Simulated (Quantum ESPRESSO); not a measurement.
# Geometry relaxation of Ta (part 2 of 2)

The same run, continued: Ta (P6₃/mmc, 2 atoms in the cell); Kohn-Sham DFT of a periodic cell, PBEsol, GBRV 1.5 PBEsol, no spin polarisation (Quantum ESPRESSO 7.5); cutoff 761.92 eV, 11×11×5 k-mesh, fermi-dirac of 0.05 eV. The structure derives from a Materials Project entry.

Geometry of the input (Å; fractional positions):
```
2.9004  0.0000  0.0000
-1.4502  2.5118  0.0000
0.0000  0.0000  5.1663
Ta 0.3333  0.6667  0.2500
Ta 0.6667  0.3333  0.7500
```

What the program printed, continued
```
          k = 0.0000 0.3149 0.2246 (  1798 PWs)   bands (ev):

   -49.5586 -49.5459 -16.3074 -16.2365 -16.0081 -15.8828 -15.7269 -15.6884
    12.9871  13.8764  15.9663  16.5368  17.6006  18.0572  20.1224  20.6916
    21.5126  21.9325  22.5949  22.9950

          k = 0.0000 0.4199 0.0000 (  1798 PWs)   bands (ev):

   -49.5455 -49.5155 -16.4665 -16.3643 -16.2204 -15.8370 -15.8068 -15.6981
    13.2432  14.5657  15.0679  16.9974  17.9810  18.1931  19.0891  21.6423
    22.8005  23.1297  23.5070  25.6311

          k = 0.0000 0.4199 0.1123 (  1791 PWs)   bands (ev):

   -49.5426 -49.5183 -16.4905 -16.3986 -16.1428 -15.8247 -15.8239 -15.7115
    13.2457  14.4456  15.3195  16.4649  18.1832  18.5055  19.3493  21.7055
    22.3688  22.9729  23.5485  24.8125

          k = 0.0000 0.4199 0.2246 (  1798 PWs)   bands (ev):

   -49.5351 -49.5258 -16.4995 -16.4602 -16.0053 -15.8893 -15.7894 -15.7465
    13.4531  13.9722  15.6978  16.0947  18.4093  18.7313  20.0941  21.1991
    22.1024  23.1507  23.2102  23.3909

          k = 0.0000 0.5249 0.0000 (  1802 PWs)   bands (ev):

   -49.5278 -49.5072 -16.6168 -16.5057 -16.1316 -15.8763 -15.8499 -15.7297
    13.8357  14.2256  14.6965  17.3782  17.6392  18.5008  18.8537  23.4908
    23.8346  24.1883  24.4384  25.7044

          k = 0.0000 0.5249 0.1123 (  1787 PWs)   bands (ev):

   -49.5259 -49.5091 -16.6300 -16.5366 -16.0790 -15.8625 -15.8553 -15.7439
    13.5499  14.1884  15.2869  16.1840  18.4031  19.0552  19.1411  22.6818
    23.5704  24.2259  24.4773  24.8000

          k = 0.0000 0.5249 0.2246 (  1781 PWs)   bands (ev):

   -49.5207 -49.5143 -16.6339 -16.5966 -15.9745 -15.8910 -15.8262 -15.7808
    13.5077  13.8927  15.6280  15.7881  18.8832  19.6468  19.9735  21.2450
    23.1530  23.6514  24.3175  24.4230

          k = 0.0909 0.1575 0.0000 (  1815 PWs)   bands (ev):

   -49.6076 -49.5551 -16.4670 -15.8361 -15.7848 -15.7389 -15.6643 -15.5852
    10.6984  14.0232  16.8868  17.2115  18.3317  18.4268  19.4980  19.6626
    20.0601  20.3981  23.2335  24.7363

          k = 0.0909 0.1575 0.1123 (  1812 PWs)   bands (ev):

   -49.6026 -49.5602 -16.4064 -15.8603 -15.8235 -15.7413 -15.6562 -15.5942
    11.0160  13.8214  16.5317  17.2817  17.8710  18.3996  19.3578  19.7612
    20.5266  20.7672  23.0611  23.9754

          k = 0.0909 0.1575 0.2246 (  1807 PWs)   bands (ev):

   -49.5895 -49.5733 -16.2449 -16.0381 -15.7918 -15.7581 -15.6413 -15.6169
    11.8846  13.0125  16.4253  16.9280  17.7128  18.1275  19.3274  19.5107
    21.5830  21.6912  22.4755  22.9070

          k = 0.0909 0.2624 0.0000 (  1810 PWs)   bands (ev):

   -49.5830 -49.5383 -16.3766 -16.0760 -16.0222 -15.7567 -15.7473 -15.6506
    11.7494  14.9262  16.0966  16.7386  17.6794  18.7768  19.0836  19.8532
    20.6972  21.2817  23.2347  26.0865

          k = 0.0909 0.2624 0.1123 (  1805 PWs)   bands (ev):

   -49.5787 -49.5426 -16.3437 -16.0678 -16.0317 -15.7976 -15.7311 -15.6603
    12.0134  14.7016  15.9043  16.8594  17.5582  18.1847  19.7176  19.9477
    20.9729  21.2328  22.9953  24.6411

          k = 0.0909 0.2624 0.2246 (  1801 PWs)   bands (ev):

   -49.5676 -49.5538 -16.2562 -16.1469 -15.9630 -15.8720 -15.7131 -15.6855
    12.7536  13.7936  16.1526  16.7974  17.2662  17.7699  19.9240  20.2973
    21.5288  21.7467  22.3961  23.1827

          k = 0.0909 0.3674 0.0000 (  1794 PWs)   bands (ev):

   -49.5551 -49.5208 -16.3409 -16.2640 -16.2598 -15.8393 -15.7897 -15.7182
    12.9660  15.0393  15.3797  16.8410  17.6868  18.1057  19.2144  20.2895
    22.1894  22.8891  23.2040  25.8024

          k = 0.0909 0.3674 0.1123 (  1802 PWs)   bands (ev):

   -49.5518 -49.5241 -16.3854 -16.2993 -16.1559 -15.8438 -15.8000 -15.7273
    13.0889  14.8406  15.4713  16.7476  17.5329  18.2720  19.2792  20.5507
    22.1383  22.4937  23.3517  25.0210

          k = 0.0909 0.3674 0.2246 (  1799 PWs)   bands (ev):

   -49.5433 -49.5327 -16.3964 -16.3558 -16.0151 -15.8995 -15.7895 -15.7552
    13.4934  14.1674  15.8978  16.4317  17.6685  18.0155  19.8572  20.7635
    21.7708  22.7249  23.2504  23.4582

          k = 0.0909 0.4724 0.0000 (  1789 PWs)   bands (ev):

   -49.5323 -49.5089 -16.5388 -16.4355 -16.1564 -15.9076 -15.8361 -15.7695
    13.8722  14.6508  14.8915  17.0374  17.7164  18.4275  18.7282  21.9505
    23.1510  23.3513  24.5746  26.4130

          k = 0.0909 0.4724 0.1123 (  1787 PWs)   bands (ev):

   -49.5300 -49.5112 -16.5546 -16.4674 -16.0997 -15.8969 -15.8474 -15.7757
    13.6981  14.5613  15.3524  16.3303  18.1358  18.5004  19.1583  21.9084
    22.3450  23.6509  24.6307  25.5100

          k = 0.0909 0.4724 0.2246 (  1790 PWs)   bands (ev):

   -49.5242 -49.5170 -16.5615 -16.5262 -15.9943 -15.9111 -15.8436 -15.8012
    13.7283  14.1618  15.7434  16.0897  18.2483  18.7639  19.9728  20.9304
    22.3494  23.5054  24.2668  24.6939

          k = 0.0909 0.5774 0.0000 (  1794 PWs)   bands (ev):

   -49.5229 -49.5053 -16.6114 -16.5001 -16.1040 -15.9326 -15.8655 -15.7886
    14.1977  14.4299  14.7191  17.3635  17.5938  18.5439  18.5468  23.1257
    23.2562  23.7589  25.5591  26.3208

          k = 0.0909 0.5774 0.1123 (  1786 PWs)   bands (ev):

   -49.5212 -49.5070 -16.6232 -16.5308 -16.0632 -15.9130 -15.8754 -15.7936
    13.7930  14.4381  15.4435  16.1621  18.0696  18.8516  19.2375  22.2759
    23.1895  23.8197  25.0777  26.1094

          k = 0.0909 0.5774 0.2246 (  1785 PWs)   bands (ev):

   -49.5168 -49.5114 -16.6265 -16.5900 -15.9838 -15.9155 -15.8632 -15.8152
    13.7269  14.1288  15.7485  15.9300  18.2854  19.1786  20.1826  21.1030
    23.0929  23.3948  24.9140  25.5465

          k = 0.1818 0.3149 0.0000 (  1805 PWs)   bands (ev):

   -49.5586 -49.5229 -16.2794 -16.2398 -16.2346 -15.8477 -15.7841 -15.7610
    12.9036  15.5596  15.8193  16.1557  17.5578  18.0433  19.3228  19.5687
    22.0479  22.9026  22.9163  25.9377

          k = 0.1818 0.3149 0.1123 (  1801 PWs)   bands (ev):

   -49.5552 -49.5263 -16.3303 -16.2575 -16.1363 -15.8712 -15.7816 -15.7700
    13.0785  15.1600  15.9484  16.2674  17.7001  17.7080  19.1025  20.1142
    22.0275  22.3933  23.2996  25.2026

          k = 0.1818 0.3149 0.2246 (  1803 PWs)   bands (ev):

   -49.5463 -49.5353 -16.3385 -16.3016 -16.0095 -15.9182 -15.7915 -15.7880
    13.5893  14.3564  16.2927  16.5120  17.2139  17.4354  19.5139  20.4932
    21.7336  22.7261  23.2949  23.6361

          k = 0.1818 0.4199 0.0000 (  1787 PWs)   bands (ev):

   -49.5349 -49.5100 -16.4218 -16.3589 -16.1710 -15.9694 -15.8642 -15.8280
    14.1134  15.1501  15.5311  16.4860  17.6192  18.0822  18.6200  20.5503
    22.6550  22.8311  24.6741  26.8119

          k = 0.1818 0.4199 0.1123 (  1794 PWs)   bands (ev):

   -49.5325 -49.5124 -16.4405 -16.3938 -16.1060 -15.9753 -15.8787 -15.8169
    14.0863  15.0242  15.6681  16.5735  17.5781  18.0170  18.5824  20.8259
    21.8404  23.4464  24.8588  26.0378

          k = 0.1818 0.4199 0.2246 (  1797 PWs)   bands (ev):

   -49.5263 -49.5186 -16.4589 -16.4389 -16.0221 -15.9833 -15.8741 -15.8307
    14.2004  14.5847  16.0972  16.6111  17.4864  17.6632  19.1612  20.2659
    22.0944  23.8306  24.4915  24.8825

          k = 0.1818 0.5249 0.0000 (  1790 PWs)   bands (ev):

   -49.5190 -49.5041 -16.5258 -16.4229 -16.0824 -16.0537 -15.9240 -15.8780
    14.8125  14.9284  15.2145  16.8782  17.5447  18.0549  18.6862  21.8196
    22.5045  23.0014  25.8628  26.5120

          k = 0.1818 0.5249 0.1123 (  1794 PWs)   bands (ev):

   -49.5176 -49.5055 -16.5365 -16.4542 -16.0941 -15.9973 -15.9508 -15.8505
    14.3607  15.2082  15.6425  16.2999  17.5561  18.1123  19.1370  21.6181
    21.9826  23.4799  25.7493  26.4039

          k = 0.1818 0.5249 0.2246 (  1791 PWs)   bands (ev):

   -49.5139 -49.5092 -16.5418 -16.5106 -16.0699 -16.0211 -15.8916 -15.8431
    14.3153  14.7455  16.0274  16.5206  17.3202  18.0945  19.7412  20.4037
    22.6247  23.6445  25.6753  26.1589

          k = 0.2727 0.4724 0.0000 (  1790 PWs)   bands (ev):

   -49.5175 -49.5036 -16.4405 -16.3737 -16.1229 -16.0742 -16.0272 -15.8828
    15.0802  15.2447  16.0140  16.2239  17.3813  17.9427  18.6688  21.1378
    22.2232  22.6449  25.9185  26.2194

          k = 0.2727 0.4724 0.1123 (  1791 PWs)   bands (ev):

   -49.5162 -49.5050 -16.4459 -16.4097 -16.1407 -16.0794 -15.9815 -15.8607
    15.0343  15.1165  16.0274  16.4719  17.4811  17.5488  18.7352  21.2985
    21.5470  23.3490  26.0412  26.1155

          k = 0.2727 0.4724 0.2246 (  1789 PWs)   bands (ev):

   -49.5127 -49.5084 -16.4588 -16.4530 -16.1441 -16.1132 -15.8945 -15.8488
    14.9377  14.9402  16.2665  16.7592  17.0719  17.5365  19.0397  19.9360
    22.5740  23.7388  26.1768  26.1908

          k = 0.2727 0.5774 0.0000 (  1796 PWs)   bands (ev):

   -49.5091 -49.5032 -16.4335 -16.3294 -16.2246 -16.1073 -16.0114 -15.9299
    15.0801  15.6857  15.9648  16.4844  17.4765  17.4879  18.9661  21.7632
    22.0632  22.3525  25.2496  25.4721

          k = 0.2727 0.5774 0.1123 (  1787 PWs)   bands (ev):

   -49.5086 -49.5037 -16.4364 -16.3639 -16.2461 -16.1346 -15.9562 -15.8952
    15.0568  15.8675  16.0304  16.0867  17.3531  17.5532  19.0643  21.2320
    22.1379  22.8589  25.4160  25.6380

          k = 0.2727 0.5774 0.2246 (  1795 PWs)   bands (ev):

   -49.5071 -49.5052 -16.4421 -16.4194 -16.2369 -16.1879 -15.8809 -15.8589
    15.1016  15.4419  16.2470  16.2535  17.2211  17.4473  19.3214  19.9938
    22.8953  23.3015  26.3424  26.4817

     the Fermi energy is    17.9875 ev

!    total energy              =    -283.46358827 Ry
     estimated scf accuracy    <          2.9E-11 Ry
     smearing contrib. (-TS)   =      -0.00139253 Ry
     internal energy E=F+TS    =    -283.46219575 Ry

     The total energy is F=E-TS. E is the sum of the following terms:
     one-electron contribution =     -35.09753997 Ry
     hartree contribution      =      29.57824926 Ry
     xc contribution           =     -83.94962151 Ry
     ewald contribution        =    -193.99328353 Ry

     convergence has been achieved in   8 iterations

     negative rho (up, down):  1.956E-01 0.000E+00

     Forces acting on atoms (cartesian axes, Ry/au):

     atom    1 type  1   force =     0.00000000    0.00000000    0.00000000
     atom    2 type  1   force =     0.00000000    0.00000000    0.00000000

     Total force =     0.000000     Total SCF correction =     0.000000

     Computing stress (Cartesian axis) and pressure

     negative rho (up, down):  1.956E-01 0.000E+00
          total   stress  (Ry/bohr**3)                   (kbar)     P=      -74.89
  -0.00055178   0.00000000  -0.00000000          -81.17        0.00       -0.00
   0.00000000  -0.00055178  -0.00000000            0.00      -81.17       -0.00
  -0.00000000  -0.00000000  -0.00042379           -0.00       -0.00      -62.34

     BFGS Geometry Optimization
     Energy error            =      0.0E+00 Ry
     Gradient error          =      0.0E+00 Ry/Bohr

     bfgs converged in   1 scf cycles and   0 bfgs steps
     (criteria: energy <  1.0E-05 Ry, force <  4.0E-04 Ry/Bohr)

     End of BFGS Geometry Optimization

     Final energy             =    -283.4635882737 Ry
Begin final coordinates

ATOMIC_POSITIONS (angstrom)
Ta              -0.0000000001        1.6745305970        1.2915685000
Ta               1.4501860364        0.8372652983        3.8747055000
End final coordinates

=------------------------------------------------------------------------------=
   JOB DONE.
=------------------------------------------------------------------------------=
```

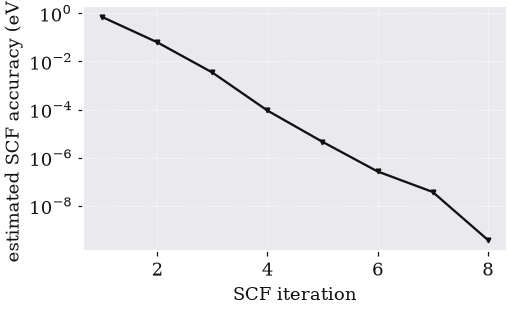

**Figure 1.** Convergence of the self-consistent field: estimated SCF accuracy against the iteration. The field takes 8 iterations in all.

Key numbers

```tsv
quantity	value
outcome	converged
space group (tolerance 0.01 Å)	P6₃/mmc (194)
electrons treated	26
free energy	−3856.7186 eV
Fermi energy	17.988 eV
gap on the k-point mesh	none (metallic)
pressure	−7.49 GPa
final volume	37.64 Å³
largest force (length of the vector)	under 0.001 eV/Å
hardware	2 threads of Arm Neoverse V1, 24 GiB of memory available, shared host
wall time	17 s (CPU time 34 s)
peak memory	0.4 GiB
```

Notes

Notes on the run: negative rho. Spin–orbit coupling is left out, which matters for Ta. The cell is under a tension of 7.5 GPa at this level, so it is not at its volume of zero pressure.
